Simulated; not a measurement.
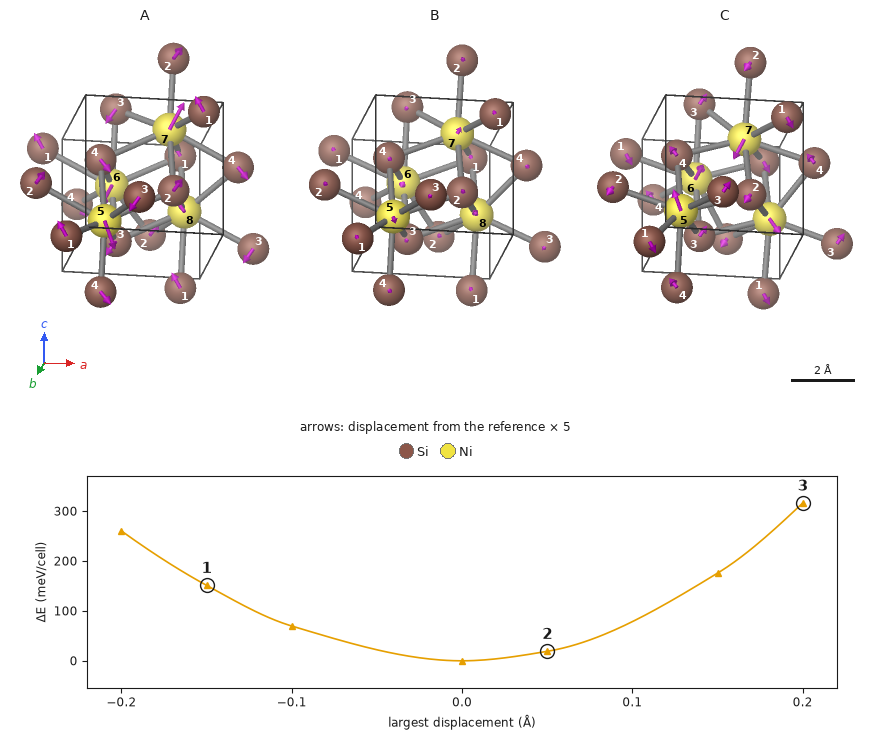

Energy scan for crystalline SiNi (P2_13), in which a normal mode at the zone centre (one arbitrary combination within a set of 2 degenerate modes) is frozen in with the cell fixed, the amplitude being the largest displacement of an atom. The frames are shuffled; the numbered points of the plot belong to them. The picture is a ball-and-stick view of the cell of the calculation, seen from a free direction. Purple arrows: displacements from the reference.

These are results of DFT r2SCAN, scalar-relativistic, plane waves, PAW, not measurements. (plane-wave cutoff 500 eV; k-point mesh 10 × 10 × 10; occupations gaussian; smearing width 0.15 eV; no spin polarisation). Energies (free energies at the smearing named) are counted from the relaxed crystal.

### Match the frames to the points.

Point 1 is frame C (the amplitude −0.15 Å, 151 meV/cell); 2 is frame B (the amplitude 0.05 Å, 19 meV/cell); 3 is frame A (the amplitude 0.20 Å, 316 meV/cell). The harmonic wavenumber of the mode is 122 cm⁻¹, a stable vibration. The lowest computed point lies at the amplitude 0.00 Å (0 meV/cell). The well is lopsided: at ±0.20 Å the energy is 1.2 times higher on the positive side. At the highest point the shortest interatomic distance is 2.28 Å, against 2.33 Å in the reference.

Limits of the set-up: an element that often carries a moment was run without spin polarisation.

Wall times, where recorded: r2SCAN single point (7 runs, 8 atoms), 29 to 59 s each; r2SCAN phonon run, 9.2 min. They ran on 2 threads of AMD EPYC 9R45 (Zen 5) or Intel Xeon 6975P-C (Granite Rapids). Launch command: `dft run input.yaml --threads 2 --pin off --max-ram 5120MiB --backend cpu --events-out ev --progress --plain --runs-dir out`. Each time covers all that its run computed. The hosts were shared with other jobs. The program was a development build.
